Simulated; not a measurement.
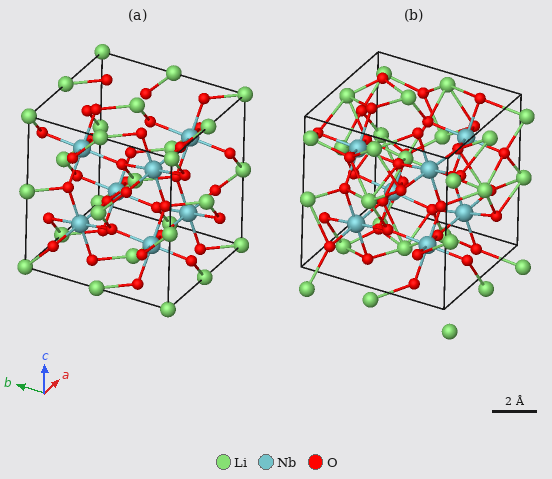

The structure of a defect cell of composition Li$_{8}$Nb$_{7}$O$_{24}$ before (left) and after (right) a relaxation, at one scale.

Style: ball-and-stick. Shown: the cell of the calculation (origin shifted), from a free direction.

Case: Nb vacancy (site b), charge +0, atoms relaxed at the host's cell.

The calculation used DFT PBE, scalar-relativistic, plane waves, PAW. Settings: plane-wave cutoff 420 eV; k-point mesh 2 × 2 × 2; occupations gaussian; smearing width 0.01 eV; mesh shifted by (0.5, 0.5, 0.5); collinear spin; atoms relaxed in a fixed cell; force threshold 0.025 eV/Å; at most 45 steps.

What changed between the two?

Answer. The largest moves, 1.19 Å, are those of Li atoms. Largest moves by element: Li 1.19 Å, O 0.11 Å. Nb stays in place. The cell stays as it was. Among the contacts that change: Li–O 2.820 → 2.017 Å, Li–O 2.820 → 2.234 Å, Li–Nb 3.449 → 2.902 Å, Li–O 2.820 → 2.352 Å. New near contacts form, among them: Li–O (2.82 → 2.02 Å), Li–O (2.82 → 2.23 Å). Bond angles that change, for instance: O–Li–O 120.0° → 96.4°, Li–O–Nb 108.2° → 88.1°, Li–O–Nb 108.2° → 125.9°. The energy falls by 1.386 eV per cell of the calculation in 10 geometry steps. Largest force component: 0.69 eV/Å at the start, 0.017 eV/Å at the end. The run took 61 s on 4 threads of Intel(R) Xeon(R) 6975P-C (Granite Rapids), on a shared host, peak memory 1.7 GiB.

Limits of the set-up: the periodic images lie only 7.6 Å apart, so the values are limited by the cell's size.
